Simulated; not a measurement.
## Single-point calculation, with input and output: GdAg

- system: GdAg (Pm-3m, 2 atoms in the cell)
- method: DFT, PBE, PAW with the program's default frozen-core files, scalar-relativistic, spin-polarised

The structure derives from an entry of the Crystallography Open Database. It belongs to a series of runs on one base structure; here: free moments from the typed start, PAW files. Figures and captions count atoms from 1; the log counts them from 0 in places.

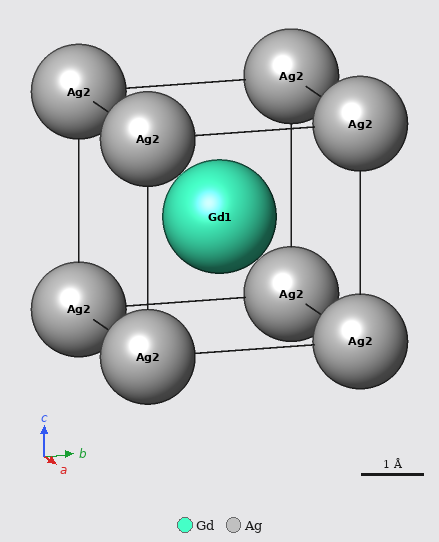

Fig. 1: The structure (spheres-only view of the cell of the calculation, seen slightly off an axis; atoms are numbered from 1 in the order of the input).

### Results in brief

| quantity | value |
| --- | --- |
| outcome | converged |
| space group (tolerance 0.01 Å) | Pm-3m (221) |
| electrons treated | 37 |
| free energy | −16923.4320 eV |
| Fermi energy | 14.651 eV |
| net moment of the cell | 7.15 μB |
| integrated absolute moment | 7.16 μB |
| pressure | 1.84 GPa |
| electronic character | metal |
| largest force (length of the vector) | under 0.001 eV/Å |
| hardware | 1 thread of Arm Neoverse V2, 24 GiB of memory available, shared host |
| wall time | 8.3 s |
| peak memory | 0.4 GiB |

### Input
```yaml
crystal:
  lattice:
    - [3.653, 0.0, 0.0]
    - [0.0, 3.653, 0.0]
    - [0.0, 0.0, 3.653]
  atoms:
    - { symbol: Gd, position: [0.5, 0.5, 0.5], spin: 7.0 }
    - { symbol: Ag, position: [0.0, 0.0, 0.0] }
magnetization:
  spin_polarized: true
kpoints:
  mp_grid: { grid: [9, 9, 9] }
scf:
  occupations: { method: fermi_dirac, width: 0.1 }
hamiltonian:
  xc: pbe
  pseudopotentials: { kind: paw }
output:
  forces: true
  stress: true
  eigenvalues: true
  populations: true
  dos: { projected: true, de: 0.1, e_range: [-8, 5] }
  write_density: true
  write_potential: true
  elf: true
  volumetric_format: npy
```

Launch command:
```bash
dft run input.yaml --threads 1 --pin off --max-ram 3072MiB --backend cpu --events-out ev --progress --plain --runs-dir out
```

### What the program printed
```
Gd: projections on atomic orbitals take those of the free atom [Kr 4d10] 4f7 5s2 5p6 5d1 6s2, of charge +0.00 (hamiltonian.pseudopotentials.projection_atoms); the dataset's partial waves leave at most 2.5e-4 of an orbital's norm unspanned inside its sphere
Engine: dft, aarch64-unknown-linux-gnu
Pseudopotentials: kind: paw
Pseudopotential: Gd, paw, valence charge 18, recommended cutoff 420 eV (normal), Gd.paw
Pseudopotential: Ag, paw, valence charge 19, recommended cutoff 420 eV (normal), Ag.paw
Functional definition: PBE
  parameter kappa = 0.804
  parameter beta = 0.06672455060314922
  exchange = pbe_x(kappa = kappa, mu = beta*pi^2/3)
  correlation = pbe_c(beta = beta)
Crystal: 2 atoms, lattice volume = 48.747 Å³
Basis set: ecut = 420 eV, 949 PW (Γ), exchange–correlation on 50×50×50 points (8 copies of the dense FFT grid, shifted against one another)
Bands: 27, of which v1, the nominal top of the filled ones, is band 19 counted from 1 (18 counted from 0)
Symmetry: 48 space group operations
Space group: Pm-3m (ITA 221), of the structure as read, at distance tolerance 3.7e-5 Å
Magnetic group: BNS 221.92 (UNI 1594), of the structure as read, at distance tolerance 3.7e-5 Å
k-points: 35 of 729
Non-local potential: Gd, projectors of the file, l = 0: 3, l = 1: 2, l = 2: 2, l = 3: 3
Non-local potential: Ag, projectors of the file, l = 0: 3, l = 1: 2, l = 2: 2, l = 3: 1
PAW form: soft (Blöchl's): semilocal exchange-correlation on the pseudo side does not see the compensation charge
PAW one-centre angular grid: Gd, 590 points (default); XC on 64 Gauss nodes
PAW one-centre angular grid: Ag, 590 points (default); XC on 64 Gauss nodes
Initial density: superposition of atomic densities (chi_scale 0.1, normalization cell)
Starting moments: Σ|m| = 7 μB on 1 of 2 sites
Initial wavefunctions: pseudopotential atomic-orbital guess
Functional: x = pbe(κ = 0.804, μ = 0.2195149727645171), c = pbe(β = 0.06672455060314922)
SCF iter   1: F=—  HF=-16923.994739 eV  |F-HF|=—  |Δ(HF+E_count)|=         —  Δρ=4.22e-2 (↑3.83e-2 ↓4.22e-2)  dr2=3.37e0  dr2_m=7.87e-2  M=7.049 μB ∫|m|=7.056 μB  β_m=0.30  ethr=3.10e-3  ⟨swp⟩=4.9  Hψ=6588  notcnv=0
Mixer restart at iter 1: flushing history
preconditioner: auto → Kerker (q_TF=auto, 2.606 Å⁻¹)  [metal: Δε(μ)=0.025 eV  Ē_g=9.662 eV  σ=0.100 eV  W_gap=0.06  n_scr=18 (ndim 8)  ℏωp=27.6 eV  f_vac=0.000  D(μ)=3.06/eV (n_scr^D=26)]
spin=Collinear: Kerker preconditioning applied to the charge; magnetization (m = ρ↑ − ρ↓) channel mixes plain (no charge-response kernel on spin).
SCF iter   2: F=—  HF=-16923.468337 eV  |F-HF|=—  |Δ(HF+E_count)|=   5.26e-1  Δρ=2.34e-2 (↑1.68e-2 ↓2.34e-2)  dr2=6.79e-1  dr2_m=5.51e-2  M=7.034 μB ∫|m|=7.040 μB  β_m=0.43  ethr=3.10e-3  ⟨swp⟩=2.1  Hψ=3627  notcnv=0
SCF iter   3: F=—  HF=-16923.395256 eV  |F-HF|=—  |Δ(HF+E_count)|=   7.31e-2  Δρ=1.31e-2 (↑6.89e-3 ↓1.31e-2)  dr2=1.04e-1  dr2_m=2.47e-2  M=7.046 μB ∫|m|=7.053 μB  β_m=0.71  ethr=1.83e-3  ⟨swp⟩=2.0  Hψ=3227  notcnv=0
SCF iter   4: F=—  HF=-16923.441625 eV  |F-HF|=—  |Δ(HF+E_count)|=   4.64e-2  Δρ=4.46e-3 (↑3.81e-3 ↓4.46e-3)  dr2=5.16e-2  dr2_m=2.86e-4  M=7.114 μB ∫|m|=7.122 μB  β_m=0.62  ethr=2.82e-4  ⟨swp⟩=2.0  Hψ=4006  notcnv=0
SCF iter   5: F=—  HF=-16923.434073 eV  |F-HF|=—  |Δ(HF+E_count)|=   7.55e-3  Δρ=2.21e-3 (↑1.71e-3 ↓2.21e-3)  dr2=1.22e-2  dr2_m=2.21e-4  M=7.121 μB ∫|m|=7.129 μB  β_m=0.81  ethr=1.39e-4  ⟨swp⟩=2.4  Hψ=3149  notcnv=0
SCF iter   6: F=—  HF=-16923.431928 eV  |F-HF|=—  |Δ(HF+E_count)|=   2.14e-3  Δρ=7.68e-4 (↑7.35e-4 ↓7.68e-4)  dr2=9.60e-4  dr2_m=2.19e-5  M=7.147 μB ∫|m|=7.155 μB  β_m=0.91  ethr=3.31e-5  ⟨swp⟩=2.5  Hψ=3255  notcnv=0
SCF iter   7: F=—  HF=-16923.431985 eV  |F-HF|=—  |Δ(HF+E_count)|=   5.72e-5  Δρ=2.98e-4 (↑2.54e-4 ↓2.98e-4)  dr2=1.20e-4  dr2_m=7.59e-6  M=7.149 μB ∫|m|=7.157 μB  β_m=0.95  ethr=2.59e-6  ⟨swp⟩=2.3  Hψ=2737  notcnv=0
SCF iter   8: F=—  HF=-16923.432001 eV  |F-HF|=—  |Δ(HF+E_count)|=   1.51e-5  Δρ=4.71e-5 (↑4.71e-5 ↓4.39e-5)  dr2=2.55e-6  dr2_m=1.57e-7  M=7.149 μB ∫|m|=7.157 μB  β_m=0.98  ethr=3.25e-7  ⟨swp⟩=2.3  Hψ=2971  notcnv=0
SCF iter   9: F=—  HF=-16923.432001 eV  |F-HF|=—  |Δ(HF+E_count)|=   9.56e-7  Δρ=1.16e-5 (↑1.16e-5 ↓9.36e-6)  dr2=1.60e-7  dr2_m=1.23e-8  M=7.150 μB ∫|m|=7.158 μB  β_m=0.99  ethr=6.89e-9  ⟨swp⟩=2.0  Hψ=3193  notcnv=0
SCF iter  10: F=-16923.432002 eV  HF=-16923.432002 eV  |F-HF|=3.08e-9  |Δ(HF+E_count)|=   8.99e-8  Δρ=3.40e-6 (↑3.40e-6 ↓2.75e-6)  dr2=1.52e-8  dr2_m=8.05e-10  M=7.151 μB ∫|m|=7.159 μB  ethr=2.70e-10  ⟨swp⟩=6.9  Hψ=12572  notcnv=0
SCF 1 converged in 10 iterations: F = -16923.432002 eV  dr2 = 1.52e-8
  greatest PAW one-centre occupation: 1.001 electrons in one spin orbital (limit 2), on the Ag atom at site 1 (counted from 0), in its partial waves of l = 0
```

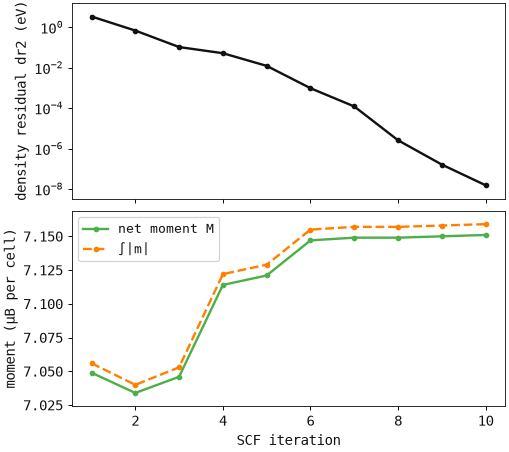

Fig. 2: Convergence of the self-consistent field: density residual dr2 and magnetic moment against the SCF iteration. The residual falls at every step. The net moment goes from 7.0 to 7.2 μB per cell.

```
SCF converged after 10 iterations
Magnetization: 7.1507 μB (22.0753 up, 14.9247 down)
Absolute magnetization: 7.1606 μB (∫|ρ↑−ρ↓|, with the PAW one-centre terms)
Spin contamination: 0.0246 ħ² per cell (⟨S²⟩ above its minimum at these occupations)
Per-site moments (μB) at R_I (Å): [(6.979920065063131, 1.3049812050101288), (0.012270715414081179, 1.3049812050101288)]
Free energy (F): -16923.432002 eV
Harris-Foulkes:  -16923.432002 eV  (|F-HF|=3.08e-9)
Internal energy: -16923.350146 eV  (E = F + TS)
E sigma→0 (E₀):  -16923.391074 eV
Entropy (-TS):   -0.081855 eV (-40.928 meV/atom)
Fermi energy:    14.650710 eV
--- Per-component energies (eV) ---
  E_band       = -284.128044
  E_kinetic    = 928.003960
  E_local      = -4502.018038  (includes V_loc(G=0)·N_el)
  E_nonlocal   = 370.958311
  E_hartree    = 1961.226363
  E_xc         = -417.921172
  E_vxc        = -487.561940  (∫ρ·V_xc dr)
  E_paw        = -10351.887942  (= ΣΔE_a)
  E_vpaw       = -515.961946  (= ΣTr[D̂ρ^β])
  E_aug_tail   = 0.000304  (compensation charges beyond the density's cutoff)
  E_ewald      = -4911.711932
  E_smearing   = -0.081855  (= −TS)
  E_closure    = 0.000000  (closes the sum)
  Σ components = -16923.432002   (vs F -16923.432002, Δ=0.00e0)
--- Forces (eV/Å), atoms counted from 1 ---
  atom   1  Gd     0.00000000    -0.00000000     0.00000000
  atom   2  Ag    -0.00000000     0.00000000     0.00000000
  max |Σ_I F_I| component: 1.53e-29 eV/Å
--- Stress (GPa, compression-positive) ---
        1.835721       0.000000       0.000000
       -0.000000       1.835721       0.000000
        0.000000       0.000000       1.835721
  P = ⅓ Tr σ = 1.8357 GPa (18.357 kbar)
--- Band table (eV; the first three rows and the last of 70) ---
  k-point 0 ↑: bands = ["-77.8185", "-41.2681", "-41.2681", "-41.2681", "-30.6260", "-7.9252", "-7.9252", "-7.9252", "8.3407", "9.2031", "9.2031", "9.9709", "9.9709", "9.9709", "10.0495", "10.0495", "10.0495", "10.0535", "10.0535", "10.0535", "10.0821", "14.9104", "14.9104", "18.9080", "18.9080", "18.9080", "20.6268"]
  k-point 1 ↑: bands = ["-77.8185", "-41.2686", "-41.2681", "-41.2681", "-30.6238", "-7.9683", "-7.9222", "-7.9222", "8.5374", "9.2200", "9.2773", "9.8972", "9.8972", "9.9030", "10.0459", "10.0563", "10.0563", "10.0668", "10.1187", "10.1187", "10.1626", "14.8680", "14.9411", "18.1952", "18.1952", "18.8770", "19.9725"]
  k-point 2 ↑: bands = ["-77.8185", "-41.2699", "-41.2680", "-41.2680", "-30.6183", "-8.0754", "-7.9145", "-7.9145", "9.0812", "9.2607", "9.4844", "9.8008", "9.8008", "9.8200", "10.0303", "10.0708", "10.0708", "10.1156", "10.1979", "10.1979", "10.2776", "14.7561", "14.7818", "17.2113", "17.2113", "18.7985", "19.1334"]
  k-point 34 ↓: bands = ["-77.8120", "-41.2662", "-41.2662", "-41.2662", "-27.4907", "-5.9616", "-5.9614", "-5.9614", "9.6789", "9.7246", "9.7246", "10.3671", "10.3671", "13.1888", "13.5947", "13.5947", "14.8389", "15.1696", "15.1696", "15.1706", "15.2608", "15.2734", "15.2734", "17.7606", "20.5226", "20.5226", "20.9955"]
--- Löwdin populations: 2 sites ---
  site symbol       q [e]    m [muB]
     0     Gd     18.1627     7.1619
     1     Ag     18.6696    -0.0140
  spilling = 0.004533 (of n_electrons = 37.000000)
```

### File rho_z.tsv
```
# z_ang	rho[e/angstrom^3]	rho_spin[e/angstrom^3]
# format = dft-planar-average/11
# lattice	3.653000000	0.000000000	0.000000000
# lattice	0.000000000	3.653000000	0.000000000
# lattice	0.000000000	0.000000000	3.653000000
# sites	2
# site	64	1.826500000	1.826500000	1.826500000
# site	47	0.000000000	0.000000000	0.000000000
0.000000	1.468454e0	3.468046e-3
0.146120	1.366418e0	3.308958e-3
0.292240	1.105432e0	3.253385e-3
0.438360	7.881329e-1	3.878703e-3
0.584480	5.142912e-1	5.337750e-3
0.730600	3.411148e-1	8.029889e-3
0.876720	2.775980e-1	1.346598e-2
1.022840	3.051503e-1	2.749103e-2
1.168960	4.128937e-1	6.863859e-2
1.315080	5.980436e-1	1.672838e-1
1.461200	8.300292e-1	3.356209e-1
1.607320	1.043847e0	5.308515e-1
1.753440	1.170561e0	6.646903e-1
1.899560	1.170561e0	6.646903e-1
2.045680	1.043847e0	5.308515e-1
2.191800	8.300292e-1	3.356209e-1
2.337920	5.980436e-1	1.672838e-1
2.484040	4.128937e-1	6.863859e-2
2.630160	3.051503e-1	2.749103e-2
2.776280	2.775980e-1	1.346598e-2
2.922400	3.411148e-1	8.029889e-3
3.068520	5.142912e-1	5.337750e-3
3.214640	7.881329e-1	3.878703e-3
3.360760	1.105432e0	3.253385e-3
3.506880	1.366418e0	3.308958e-3
```

### File v_z.tsv
```
# z_ang	v_es[eV]	v_tot_up[eV]	v_tot_dn[eV]
# format = dft-planar-average/11
# xc	pbe
# density_cutoff_ev	1680
# datasets	Gd=:simpson_from_first_knot:soft	Ag=:simpson_from_first_knot:soft
# lattice	3.653000000	0.000000000	0.000000000
# lattice	0.000000000	3.653000000	0.000000000
# lattice	0.000000000	0.000000000	3.653000000
# sites	2
# site	64	1.826500000	1.826500000	1.826500000
# site	47	0.000000000	0.000000000	0.000000000
0.000000	8.584896e0	-3.160305e0	-3.071695e0
0.146120	8.737910e0	-2.901580e0	-2.805847e0
0.292240	9.180691e0	-2.139066e0	-2.036690e0
0.438360	9.837360e0	-1.002694e0	-9.050673e-1
0.584480	1.055657e1	1.884603e-1	2.987465e-1
0.730600	1.107193e1	1.053589e0	1.201419e0
0.876720	1.099878e1	1.109518e0	1.316540e0
1.022840	1.010236e1	6.652300e-2	3.421388e-1
1.168960	8.602065e0	-1.808323e0	-1.471060e0
1.315080	7.014106e0	-3.890340e0	-3.498966e0
1.461200	5.638238e0	-5.733477e0	-5.291804e0
1.607320	4.615922e0	-7.098144e0	-6.612755e0
1.753440	4.064242e0	-7.824510e0	-7.312633e0
1.899560	4.064242e0	-7.824510e0	-7.312633e0
2.045680	4.615922e0	-7.098144e0	-6.612755e0
2.191800	5.638238e0	-5.733477e0	-5.291804e0
2.337920	7.014106e0	-3.890340e0	-3.498966e0
2.484040	8.602065e0	-1.808323e0	-1.471060e0
2.630160	1.010236e1	6.652300e-2	3.421388e-1
2.776280	1.099878e1	1.109518e0	1.316540e0
2.922400	1.107193e1	1.053589e0	1.201419e0
3.068520	1.055657e1	1.884603e-1	2.987465e-1
3.214640	9.837360e0	-1.002694e0	-9.050673e-1
3.360760	9.180691e0	-2.139066e0	-2.036690e0
3.506880	8.737910e0	-2.901580e0	-2.805847e0
```

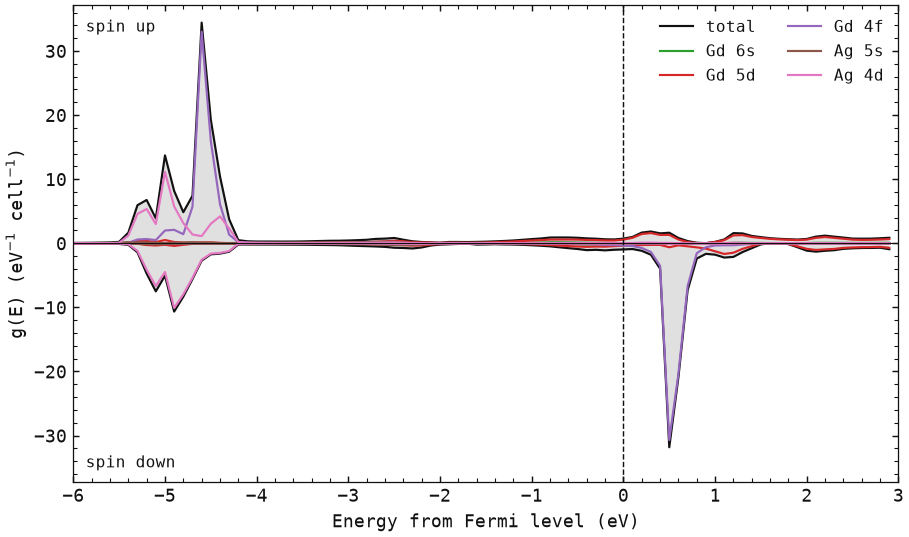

Fig. 3: Density of states (projected on Löwdin-orthogonalised atomic shells), with energies from the Fermi level. There are states at the Fermi level: a metal at this level of theory.

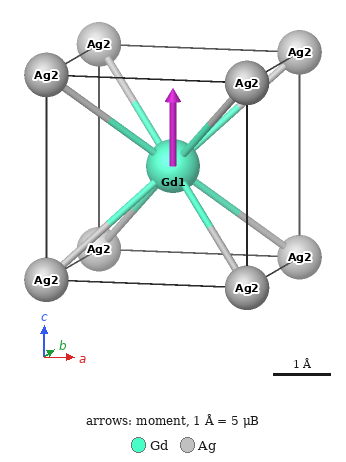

Fig. 4: Magnetic moments of the sites as pink arrows (ball-and-stick view of the cell of the calculation, seen slightly off an axis; atoms are numbered from 1 in the order of the input); small moments hardly show. The run is collinear, so the axis drawn is arbitrary. Site moments: Gd1 (6.98 μB). They are counted near the atoms and needn't add up to the moment of the cell.

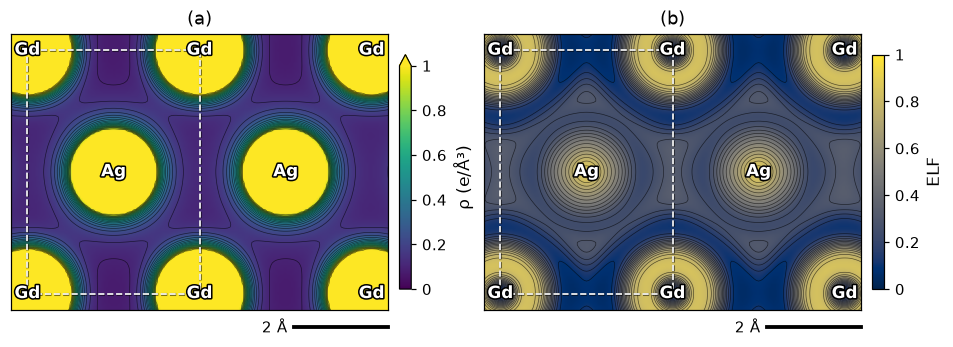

Fig. 5: (a) valence electron density; (b) ELF on the (11̄0) plane of the conventional cell. The plane passes through Gd and Ag nuclei. Gd–Ag (3.16 Å): the density is about 0.16 e/Å³ at the midpoint; the ELF is about 0.20 at the midpoint (no shared electron pair). Away from the nuclei the density in this plane falls to 0.07 e/Å³ at its lowest. The strong features right at Gd and Ag lie inside the PAW spheres (semicore, d or f shells) and say nothing about bonding. The fields are those of the smooth PAW valence density.

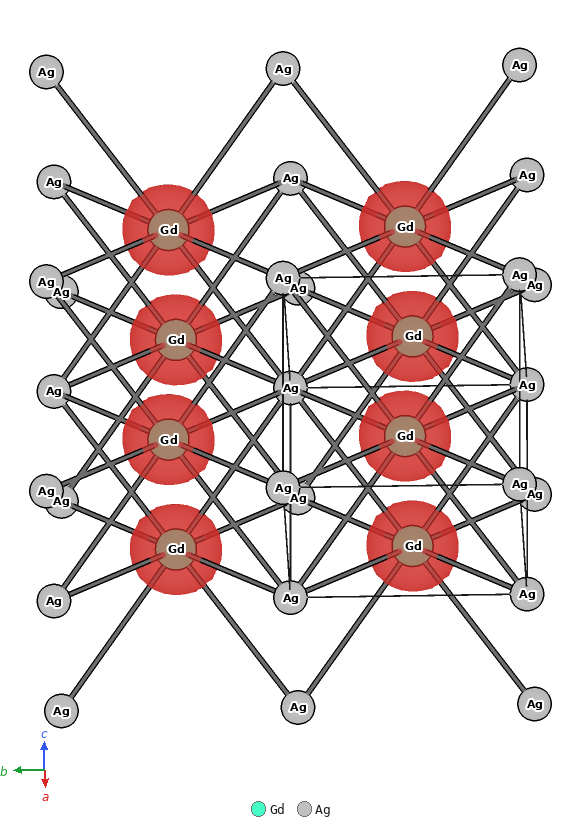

Fig. 6: Isosurface of the spin density at +1 e/Å³ (red), seen at an oblique angle. Sticks mark near contacts. The outline is the cell set on symmetry axes. The cell of the calculation (2 atoms) carries 7.2 μB net.
